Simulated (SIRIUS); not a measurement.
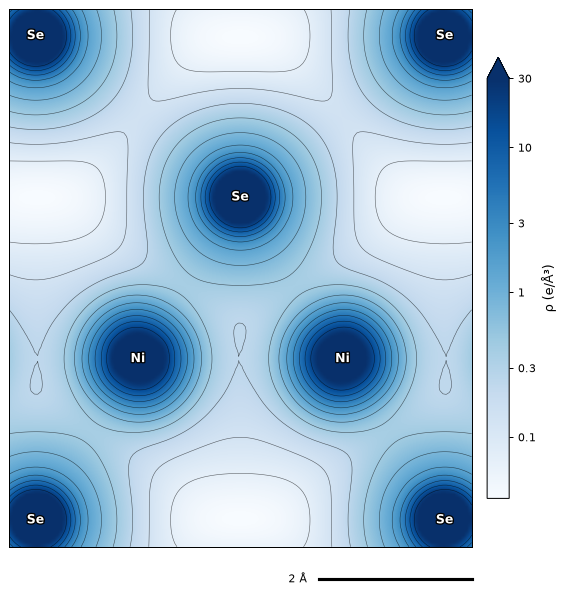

Figure 1: NiSe. Electron density on the (110) plane of the conventional cell.

Space group P6₃/mmc; spin-polarised.

These are results of SIRIUS 7.12.0, Kohn-Sham DFT of a periodic cell, PBE, all-electron FP-LAPW, not measurements.

```
Se Ni
1.0
     3.66130    0.00000    0.00000
    -1.83065    3.17078    0.00000
     0.00000    0.00000    5.35620
Se Ni
2 2
Direct
  0.66667 0.33333 0.75000
  0.33333 0.66667 0.25000
  0.00000 0.00000 0.50000
  0.00000 0.00000 0.00000
```

Describe what can be read from this map.

Atoms in the plane: Se and Ni.
Ni–Se (2.50 Å): ρ at the midpoint is about 0.41 e/Å³.
Between the atoms the lowest density in this plane is 0.04 e/Å³.

Run time: the PBE single point behind this (4 atoms in its input) needed 4 min of wall time on 2 threads of Arm Neoverse V2. The host was shared, so the time is rough.
